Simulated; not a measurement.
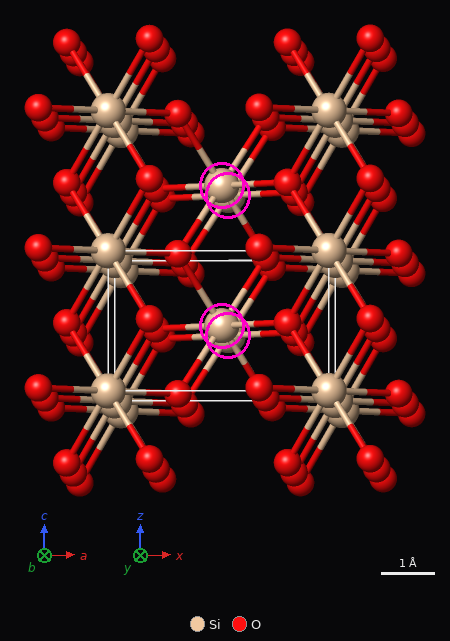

Solid SiO2 (P4_2/mnm): Si1 (one in each cell of 6 atoms) is moved over the plane of the Cartesian directions x and z, all else fixed. The picture shows the reference cell. The ringed atoms are those of the scanned coordinate. The picture is a ball-and-stick view of the cell of the calculation, repeated 1 × 2 × 2 with one cell outlined, seen nearly along the normal of the scanned plane.

Computed with DFT PBE, scalar-relativistic, plane waves, PAW. (plane-wave cutoff 420 eV; k-point mesh 6 × 6 × 8; occupations gaussian; smearing width 0.05 eV; no spin polarisation). Energies (free energies at the smearing named) are counted from the relaxed crystal.

```
CELL_PARAMETERS angstrom
4.23612 0.00000 0.00000
0.00000 4.23612 0.00000
0.00000 0.00000 2.69048
ATOMIC_POSITIONS crystal
Si 0.50000 0.50000 0.50000
Si 0.00000 0.00000 0.00000
O 0.69302 0.69302 0.00000
O 0.19302 0.80698 0.50000
O 0.30698 0.30698 0.00000
O 0.80698 0.19302 0.50000
```

What energies does the calculation give on a grid with rows −0.450, −0.225, 0.000, 0.225, 0.450 and columns −0.450, −0.225, 0.000, 0.225, 0.450 (displacement along x (Å); displacement along z (Å))?

Rows: displacement along x (Å); columns: displacement along z (Å); values in eV/cell.

```
        −0.450  −0.225  0.000  0.225  0.450
−0.450    7.24    3.66   2.71   3.66   7.24
−0.225    3.84    1.40   0.72   1.40   3.84
 0.000    2.52    0.57   0.00   0.57   2.52
 0.225    3.84    1.40   0.72   1.40   3.84
 0.450    7.24    3.66   2.71   3.66   7.24
```

In pairs of (displacement along x (Å); displacement along z (Å)): the lowest computed point lies at (0.000, 0.000) (0.00 eV/cell), the highest at (−0.450, −0.450), (0.450, 0.450), (0.450, −0.450), (−0.450, 0.450) (7.24 eV/cell).  Over the ranges scanned the energy rises by about as much along both axes.

Time and hardware: 9 of the runs behind this (PBE single point; inputs of 6 atoms) needed 1 to 10 s of wall time each (median 2.1 s), on 1 to 2 threads of AMD EPYC 7571 or AMD EPYC 9R45 (Zen 5). Launch command of the longest: `dft run input.yaml --threads 1 --pin off --max-ram 2560MiB --backend cpu --events-out ev --progress --plain --runs-dir out`. The hosts were shared with other jobs. The program was a development build.
